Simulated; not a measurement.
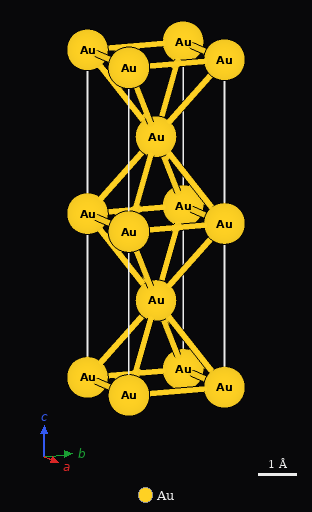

Starting structure of solid Au (set up in Fmmm). Style: ball-and-stick. Shown: the reduced cell, slightly off an axis. Lengths and directions refer to the drawn axes.

Case: film's bulk on the substrate's plane, third vector and atoms relaxed.

Computed with an electronic-structure code, DFT r2SCAN, scalar-relativistic, plane waves, PAW.

Input file:
```yaml
crystal:
  lattice:
    - [4.0426983285, 0.0, 0.0]
    - [0.0, 8.9953173897, 0.0]
    - [-2.0213491643, 0.0, 1.98136421]
  atoms:
    - { symbol: Au, position: [0.0, 0.5, 0.0] }
    - { symbol: Au, position: [0.5, 0.75, 0.0] }
    - { symbol: Au, position: [0.0, 0.0, 0.0] }
    - { symbol: Au, position: [0.5, 0.25, 0.0] }
basis:
  ecutwfc: 500
kpoints:
  mp_grid: { grid: [9, 4, 17] }
hamiltonian:
  xc: r2scan
scf:
  occupations: { method: gaussian, width: 0.1 }
output:
  forces: true
  stress: true
  eigenvalues: true
relax:
  adjacent_minimum: "off"
  f_tol: 0.01
  max_steps: 50
  cell: { fix: [a, b, gamma], stress_tol: 0.1 }
```

Command:
```bash
dft run input.yaml --threads 8 --pin off --max-ram 20480MiB --backend cpu --events-out ev --progress --plain --runs-dir out
```

**What does the optimiser find from here?**

Over 3 accepted moves (4 points after the start) the energy falls by 1.9 meV per atom. All forces vanish by symmetry, so only the cell relaxes. Pressure: −3.07 GPa at the start and −1.07 GPa at the end. The SCF was repeated once at an unchanged geometry on a basis and grid sized afresh for the cell, which shifted the energy by 0.1 meV per atom at most. The atoms keep their places relative to the cell (all moves are under 0.005 Å). The volume changes by −1.4 %, with a 2.830 → 2.820 Å (−0.4 %), b 2.830 → 2.803 Å (−1.0 %), c unchanged at 8.995 Å, γ 91.1° → 91.9°. Some distances before and after: Au1–Au1 2.830 → 2.803 Å, Au1–Au2 2.997 → 2.980 Å. Within 0.06 Å the space group is Fmmm at the start and Fmmm at the end; at a tighter tolerance it can be lower. Cost: 62 s on 8 threads of Arm Neoverse V1, on a shared host, peak memory 1.1 GiB.

The end point in the same view:

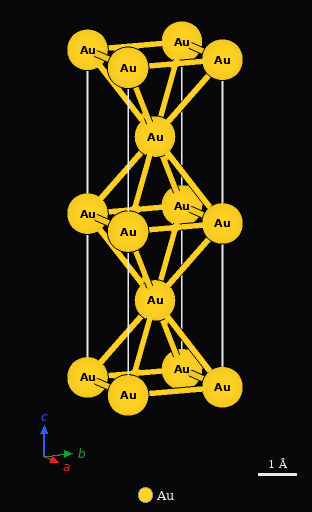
